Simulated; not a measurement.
**HfW$_{2}$: a failed or faulty run and its cure**

System: HfW$_{2}$ (Fmmm, 3 atoms in the cell).
Method of run 1: DFT, LDA, plane waves, PAW.

The structure derives from a Materials Project entry. Text and figures count atoms from 1; the logs count them from 0 in places.

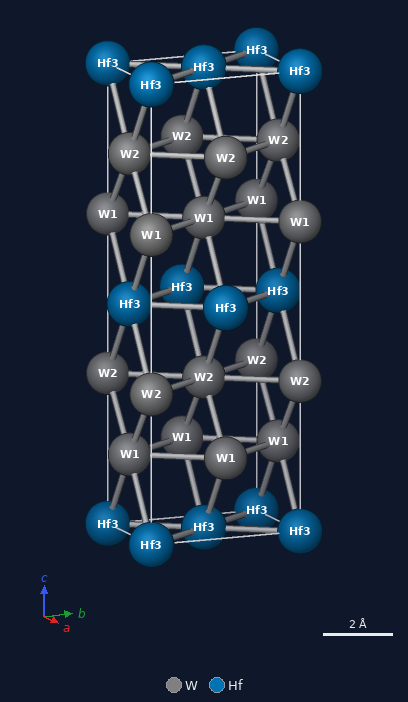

Fig. 1: The starting structure (ball-and-stick view of the cell 4 times as large as that of the calculation, set on its symmetry axes, seen slightly off an axis; atoms are numbered from 1 in the order of the input). An atom can appear more than once, as a periodic image. Near neighbours in the periodic cell (some may lie outside the picture): W has 2 Hf at 2.89 Å and 6 W at 2.67 to 2.87 Å; Hf has 4 Hf at 2.87 Å and 4 W at 2.89 Å.

Input, run 1:
```yaml
crystal:
  lattice:
    - [0.0, 2.3735311903, 6.9009619619]
    - [1.618201, 0.0, 6.9009619619]
    - [1.618201, 2.3735311903, 0.0]
  atoms:
    - { symbol: W, position: [0.6732815, 0.6732815, 0.3267185] }
    - { symbol: W, position: [0.3267185, 0.3267185, 0.6732815] }
    - { symbol: Hf, position: [0.0, 0.0, 0.0] }
hamiltonian:
  xc: lda
  pseudopotentials: { kind: paw }
kpoints:
  mp_grid: { grid: [10, 10, 10] }
scf:
  max_iter: 80
output:
  forces: true
  stress: true
  eigenvalues: true
relax:
  f_tol: 0.01
  max_steps: 40
  cell: { stress_tol: 0.05 }
```

Launched with:
```bash
dft run input.yaml --threads 2 --pin off --max-ram 5632MiB --backend cpu --events-out ev --progress --plain --runs-dir out
```

Hardware: 2 threads of Arm Neoverse V2, 24 GiB of memory available, shared host.

Output (run 1):
```
Error: YAML parse error: `scf.occupations.method` is required: fixed only where the cell keeps a band gap throughout the run, explicit beside scf.occupations.values (under evaluate: without them), else a smearing such as fermi_dirac (scf.occupations.width is optional; its entry in the input reference gives the default)
```

What went wrong, and how is the input to be mended?

A setting was made wrong on purpose: no occupation method (`scf.occupations`). The program refused the input: “YAML parse error: `scf.occupations.method` is required: fixed only where the cell keeps a band gap throughout the run, explicit beside scf.occupations.values (under evaluate: without them), else a smearing such as fermi_dirac (scf.occupations.width is optional; its entry in the input reference gives the default)”

A run of the same system that converges differs from this input as follows (lines with − go, lines with + come):
```diff
-  max_iter: 80
+  occupations: { method: fermi_dirac, width: 0.05 }
```

Output, shortened to warnings, some set-up lines, iterations and results (run 2):
```
Basis set: ecut = 420 eV, 1029 PW (Γ), FFT grids on a1−a2, a2, a3
Symmetry: 8 space group operations
k-points: 171 of 1000
Initial density: superposition of atomic densities (neutral atoms: chi_scale 0, normalization atom), corrected by the library's trained network
[...]
SCF iter   1: F=—  HF=-35736.198150 eV  |F-HF|=—  |Δ(HF+E_count)|=         —  Δρ=6.59e-3  dr2=1.63e-2  ethr=1.77e-3  ⟨swp⟩=5.3  Hψ=21780  notcnv=0  defer=6
SCF iter   2: F=—  HF=-35736.195907 eV  |F-HF|=—  |Δ(HF+E_count)|=   2.24e-3  Δρ=4.10e-3  dr2=6.43e-3  ethr=3.01e-5  ⟨swp⟩=1.3  Hψ=7817  notcnv=0  defer=35
SCF iter   3: F=—  HF=-35736.195585 eV  |F-HF|=—  |Δ(HF+E_count)|=   3.21e-4  Δρ=1.26e-3  dr2=1.30e-3  ethr=1.19e-5  ⟨swp⟩=2.0  Hψ=7987  notcnv=0  defer=35
SCF iter   4: F=—  HF=-35736.194377 eV  |F-HF|=—  |Δ(HF+E_count)|=   1.21e-3  Δρ=3.29e-4  dr2=9.87e-5  ethr=2.40e-6  ⟨swp⟩=2.0  Hψ=9759  notcnv=0  defer=35
SCF iter   5: F=—  HF=-35736.194358 eV  |F-HF|=—  |Δ(HF+E_count)|=   1.95e-5  Δρ=1.09e-4  dr2=4.24e-6  ethr=1.83e-7  ⟨swp⟩=2.1  Hψ=9789  notcnv=0  defer=35
[... 52 lines ...]
SCF iter   4: F=—  HF=-35736.318488 eV  |F-HF|=—  |Δ(HF+E_count)|=   1.45e-8  Δρ=1.00e-5  dr2=9.55e-9  ethr=1.53e-10  ⟨swp⟩=2.0  Hψ=10079  notcnv=0
SCF iter   5: F=—  HF=-35736.318488 eV  |F-HF|=—  |Δ(HF+E_count)|=   1.46e-9  Δρ=1.97e-6  dr2=3.47e-10  ethr=1.77e-11  ⟨swp⟩=2.6  Hψ=10045  notcnv=0
SCF iter   6: F=-35736.318488 eV  HF=-35736.318488 eV  |F-HF|=7.28e-12  |Δ(HF+E_count)|=  5.09e-11  Δρ=2.19e-7  dr2=3.81e-12  ethr=1.00e-12  ⟨swp⟩=4.6  Hψ=30394  notcnv=0
SCF 7 converged in 6 iterations: F = -35736.318488 eV  dr2 = 3.81e-12
relax step   7: F+E_penalty+E_count = -35736.31848753 eV  Δ(F+E_penalty+E_count) = +6.926e-4 eV  max|allowed force component| = 1.908e-3 eV/Å  Δτ_max = 0.0000 Å  P = -0.002 …
basis re-selected at this cell: Δ(F+E_penalty+E_count) = +6.926e-4 eV, ΔP = +0.000 GPa vs the last step (what re-selecting the basis moved, of the pressure what is left beyond the Pulay correction that the steps carried, after the strain that the cell walked since its last selection, with what the …
SCF converged after 6 iterations
Free energy (F): -35736.318488 eV
Harris-Foulkes:  -35736.318488 eV  (|F-HF|=7.28e-12)
Internal energy: -35736.292348 eV  (E = F + TS)
E sigma→0 (E₀):  -35736.305418 eV
Entropy (-TS):   -0.026140 eV (-8.713 meV/atom)
Fermi energy:    22.463755 eV
--- Per-component energies (eV) ---
  E_band       = -22.957804
  E_kinetic    = 1334.175099
  E_local      = -6671.279765  (includes V_loc(G=0)·N_el)
  E_nonlocal   = -1217.718498
  E_hartree    = 3065.762662
  E_xc         = -830.552898
  E_vxc        = -748.236209  (∫ρ·V_xc dr)
  E_paw        = -23307.561398  (= ΣΔE_a)
  E_vpaw       = 1148.576383  (= ΣTr[D̂ρ^β])
  E_aug_tail   = -0.000125  (compensation charges beyond the density's cutoff)
  E_ewald      = -8112.140975
  E_core_change = 3.023548  (= ΣΔE_core)
  E_smearing   = -0.026140  (= −TS)
  E_closure    = 0.000000  (closes the sum)
  Σ components = -35736.318488   (vs F -35736.318488, Δ=0.00e0)
--- Forces (eV/Å), atoms counted from 1 ---
  atom   1  W      0.00000000    -0.00000000     0.00190799
  atom   2  W     -0.00000000     0.00000000    -0.00190799
  atom   3  Hf     0.00000000     0.00000000    -0.00000000
  max |Σ_I F_I| component: 4.34e-19 eV/Å
--- Stress (GPa, compression-positive) ---
        0.004995       0.000000       0.000000
        0.000000      -0.022524       0.000000
        0.000000       0.000000       0.012370
  P = ⅓ Tr σ = -0.0017 GPa (-0.017 kbar)
--- Relaxed structure (6 steps of the walk, 5 accepted, 1 SCFs on fresh bases) ---
  F+E_penalty+E_count = -35736.31848753 eV   max|allowed force component| = 1.908e-3 eV/Å   (the final SCF, on the basis selected at the relaxed cell)
  cell:  # Å, volume = 49.9577 Å³
    - [-9.509805917825002e-34, 2.311758437401909, 6.788350690857005]
    - [1.5917175340807599, -6.746787510349127e-34, 6.788350690857005]
    - [1.5917175340807599, 2.311758437401909, -2.2676961792737635e-34]
  atoms:
    - { symbol: W, position: [0.6727742998712913, 0.6727742998712911, 0.3272257001287088] }
[...]
```

The two runs side by side:

| quantity | run 1 | run 2 |
| --- | --- | --- |
| outcome | refused | converged |
| free energy per atom (eV) | – | −11912.1062 |
| gap on the mesh (eV) | – | 0.00 |
| pressure (GPa) | – | 0.00 |
| volume per atom (Å³) | – | 16.65 |
| largest force (eV/Å) | – | 0.002 |
| SCF iterations | – | 48 |
| irreducible k-points | – | 171 |

Notes on run 2: Spin–orbit coupling is left out, which matters for Hf and W.
